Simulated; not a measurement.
**MgCN2: density, localisation and related maps**

```yaml
crystal:
  lattice:
    - [3.06293, 0.00000, 0.00000]
    - [-1.53147, 2.65258, 0.00000]
    - [0.00000, 0.00000, 14.11553]
  atoms:
    - { symbol: Mg, position: [0.00000, 0.00000, 0.00000] }
    - { symbol: Mg, position: [0.66667, 0.33333, 0.33333] }
    - { symbol: Mg, position: [0.33333, 0.66667, 0.66667] }
    - { symbol: C, position: [0.33333, 0.66667, 0.16667] }
    - { symbol: C, position: [0.00000, 0.00000, 0.50000] }
    - { symbol: C, position: [0.66667, 0.33333, 0.83333] }
    - { symbol: N, position: [0.33333, 0.66667, 0.07977] }
    - { symbol: N, position: [0.00000, 0.00000, 0.41310] }
    - { symbol: N, position: [0.66667, 0.33333, 0.74643] }
    - { symbol: N, position: [0.33333, 0.66667, 0.25357] }
    - { symbol: N, position: [0.00000, 0.00000, 0.58690] }
    - { symbol: N, position: [0.66667, 0.33333, 0.92023] }
```

Space group R-3m; a structure from a database of computed crystals, not necessarily the ambient phase; not relaxed (largest force 0.8 eV/Å); computed pressure about 13 GPa in this cell.

All numbers below come from DFT PBEsol, scalar-relativistic, plane waves, PAW.

Core electrons are frozen (PAW), and the valence fields are smoothed inside the atomic spheres.

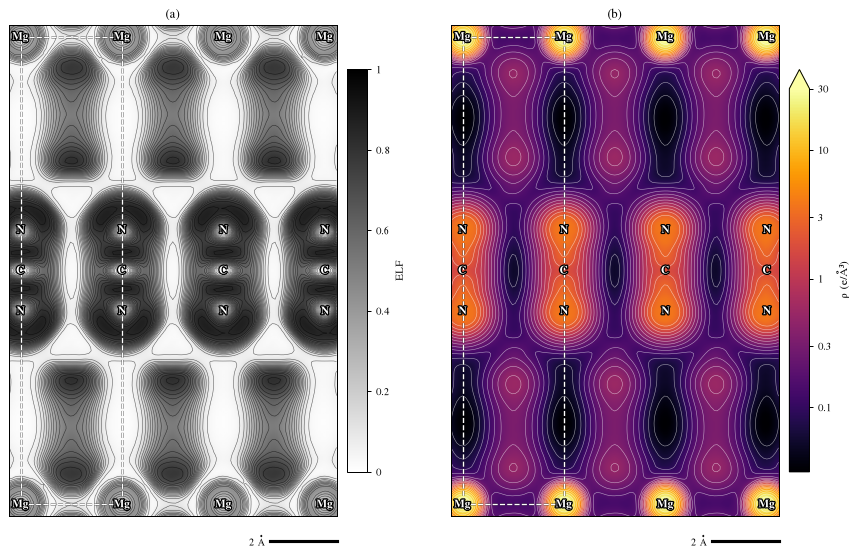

Figure 1. (a) electron localisation function; (b) valence charge density (pseudo) on the (010) plane of the conventional cell.

### Interpret the plot.

- The plane passes through Mg, C and N nuclei.
- Atoms just off the plane (Mg, 0.9 Å away, C, 0.9 Å away and N, 0.9 Å away) can leave unmarked features too.
- C–N (1.23 Å): ρ is about 3 e/Å³ halfway; the ELF peaks at about 0.85 between the atoms (inside overlapping PAW spheres, so only a guide): a short, multiple covalent bond.
- Between the atoms the lowest density in this plane is 0.03 e/Å³.

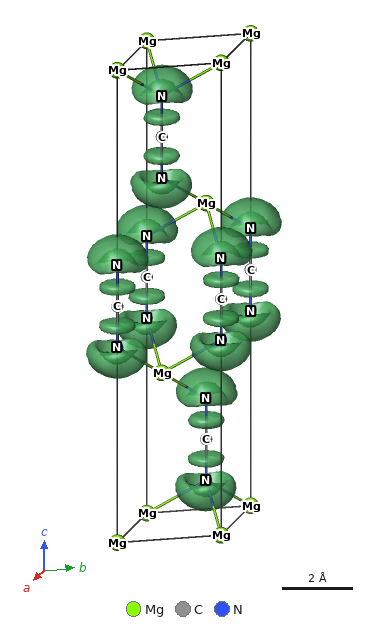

Figure 2. Isosurface of the ELF at 0.8 (green), seen slightly off an axis. Core shells and regions of very low density are left out. Sticks mark near contacts.

### Where are the electrons localised?

The surface consists of six regions between bonded C–N atoms (shared pairs) and six regions wrapped around N (the valence shell of each), counted in one cell of 12 atoms. Any copies at cell faces, edges or corners count once. Profiles from the grid: Mg–N (2.10 Å): the ELF peaks at about 0.90 in the valence shell of N, 0.7 Å from its nucleus, and falls to about 0.05 next to Mg (a largely ionic contact).

### Does the calculation give a band gap?

It is gapped, with a Kohn–Sham gap of 3.3 eV on the k-point mesh, an upper bound to the gap of this method.

Time and hardware: the PBEsol single point behind this (4 atoms in its input) needed 4.8 s of wall time on one thread of Arm Neoverse V2, with a peak memory of 0.34 GiB. Launch command: `dft run input.yaml --threads 1 --pin off --max-ram 2048MiB --backend cpu --events-out ev --progress --plain --runs-dir out`. The host was shared, so the time is rough. The program was a development build.
